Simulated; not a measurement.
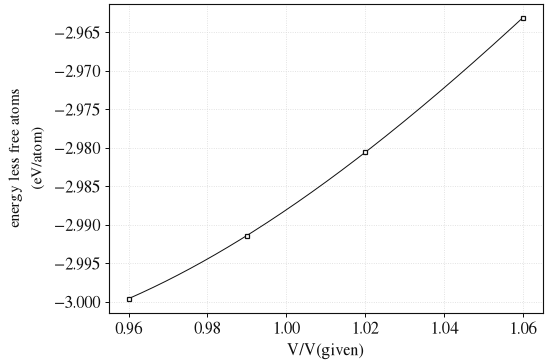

Plotted: energy less free atoms against V/V(given).

How it was computed, with an electronic-structure code: periodic Kohn-Sham DFT of a crystal at fixed atoms, scaled to the stated factor times the given cell; pressure positive in compression, energy less spherical unpolarised free atoms. Level: LDA.

For which of these solids was it computed?
A. ScAs, Fm-3m (No. 225), 20.6 Å³/atom
B. NaI, Fm-3m (No. 225), 33.9 Å³/atom
C. GaP, F-43m (No. 216), 20.2 Å³/atom

Answer. B, NaI: energy less free atoms from −2.9996 eV/atom to −2.9631 eV/atom. The others give: ScAs, energy less free atoms from −6.7201 eV/atom to −6.6262 eV/atom; GaP, energy less free atoms from −5.2177 eV/atom to −5.1917 eV/atom, V0 19.59 Å³/atom, B0 89.6 GPa.

For NaI, limits of the calculation: no spin-orbit coupling on heavy atoms; the volumes run don't bracket the minimum of the energy, so any equilibrium value is extrapolated.

For ScAs, limits of the calculation: the volumes run don't bracket the minimum of the energy, so any equilibrium value is extrapolated.

Time and hardware: 19 timed runs behind this (inputs of 2 atoms) took 5.6 to 23 s of wall time each (median 12 s), on one thread of Arm Neoverse V1 or Arm Neoverse V2. The hosts were shared with other jobs. The program was a development build.
